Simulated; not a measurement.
System: NiO2, space group R-3m (No. 166), 3 atoms in the primitive cell.

```
Ni O
1.0
     1.40213    0.80952    6.97429
    -1.40213    0.80952    6.97429
     0.00000   -1.61904    6.97429
Ni O
1 2
Direct
  0.00000 0.00000 0.00000
  0.37879 0.37879 0.37879
  0.62121 0.62121 0.62121
```

Level of theory: PBEsol, all-electron LAPW, collinear spin, ferromagnetic start that ends with little or no moment, no spin-orbit coupling, 11×11×11 k mesh.

What does the calculation give for the electronic structure? The path is Γ–L–B1.

The bands leave a gap. The gap along this path is 1.31 eV and indirect, from the valence-band top between Γ and L to the conduction-band bottom between Γ and L; the smallest direct gap is 1.49 eV, between Γ and L. At Γ the top valence band lies only 0.07 eV lower. The top valence band spans 0.8 eV and the lowest conduction band 1.1 eV. The direct gaps are 2.16 eV at B1, 2.61 eV at L and 2.48 eV at Γ. Within the window shown, the tallest peak of the filled states lies 1.2 eV under the valence-band top, at about 5 states per eV and cell.

LDA, GGA and most meta-GGA functionals understate gaps. The cell is at −4 GPa in this functional. The cell comes from a database of computed structures, and whether it is the stable form of this composition wasn't checked. In reduced coordinates of the cell that was run, L is (0.5, 0, 0) and B1 is (0.5, 0.176, −0.176).

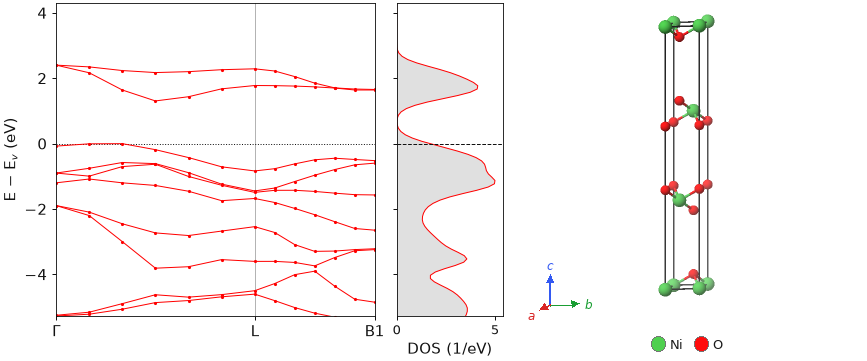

Band structure and density of states, beside the structure. Energies are counted from the top of the valence band. The DOS curve is built from the levels of the k mesh with Gaussians 0.55 eV wide, which also blur the band edges; ripples of that width can come from the mesh.

Time and hardware: the PBEsol band structure behind this (3 atoms in its input) took 52 s of wall time on 4 threads of Arm Neoverse V1. The command was `dft run input.yaml --threads 4 --pin off --max-ram 12288MiB --backend cpu --events-out ev --progress --plain --runs-dir out`. The host was shared, and the program was a development build.
